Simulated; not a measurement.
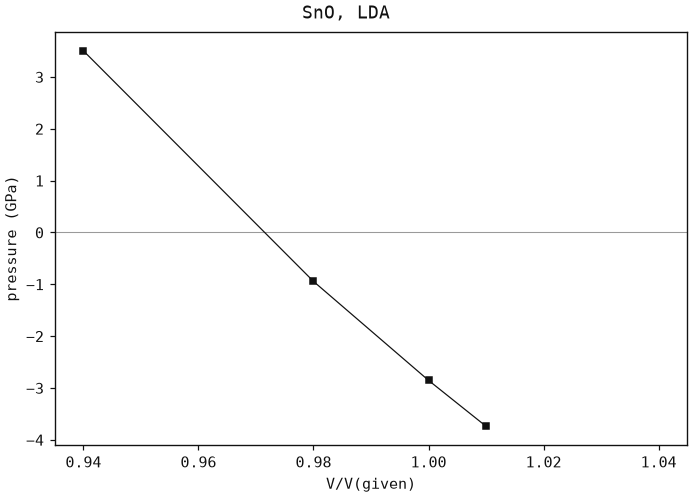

The plot gives the computed pressure against V/V(given) for SnO, space group P4/nmm (No. 129).

Starting cell:
```xyz
4
Lattice="3.8020 0.0000 0.0000 0.0000 3.8020 0.0000 0.0000 0.0000 4.8360" Properties=species:S:1:pos:R:3 pbc="T T T"
Sn    0.0000    1.9010    1.1534
Sn    1.9010    0.0000    3.6826
O     0.0000    0.0000    0.0000
O     1.9010    1.9010    0.0000
```

How it was computed, with an electronic-structure code: periodic Kohn-Sham DFT of a crystal at fixed atoms, scaled to the stated factor times the given cell; pressure positive in compression. Level: LDA.

- method: all-electron PAW
- relativity: scalar
- k mesh: 6×6×5
- occupations: Fermi–Dirac
- smearing width: 0.02 eV
- nucleus: Gaussian

V(given) is 17.48 Å³/atom.

The point at V/V(given) 1.04 is left out of the plot. What does the calculation give there?

```
V/V(given)  pressure (GPa)
      1.04          -6.131
```

Keep in mind: field gradient without spin-orbit coupling on heavy atoms; small gap, it may come from the mesh; the atomic fractions, and in a volume scan the shape, are frozen while scaling, which makes layered, chain and framework solids too stiff.

Cost: 5 timed runs behind this (inputs of 4 atoms) took 14 to 29 s of wall time each (median 15 s), on one thread of Arm Neoverse V1 or Arm Neoverse V2. Launch command: `dft run input.yaml --threads 1 --pin off --max-ram 4096MiB --backend cpu --events-out ev --progress --plain --runs-dir out`. The hosts were shared, and the program was a development build.
